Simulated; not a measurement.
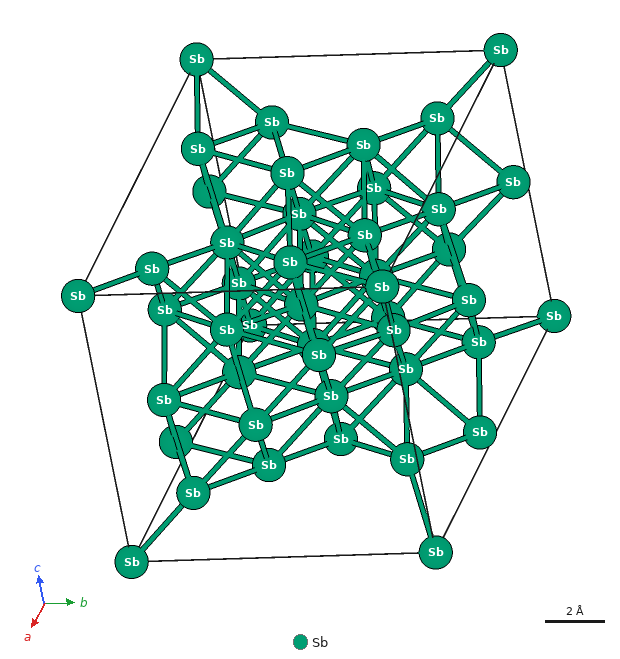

A ball-and-stick rendering, viewed from a general direction. The lines enclose the unit cell; boundary atoms appear with their images.

The element is antimony. The structure is triclinic, space group P1. It is a distorted form of a primitive hexagonal structure, space group P6_3/mmc (No. 194) within 0.25 Å: hexagonal close-packed (Mg type). The cell holds 32 atoms.

The structure comes from a structure as deposited in the Crystallography Open Database. The cell is a frame of a molecular-dynamics run on it. It was run through an electronic-structure code as a DFT input.
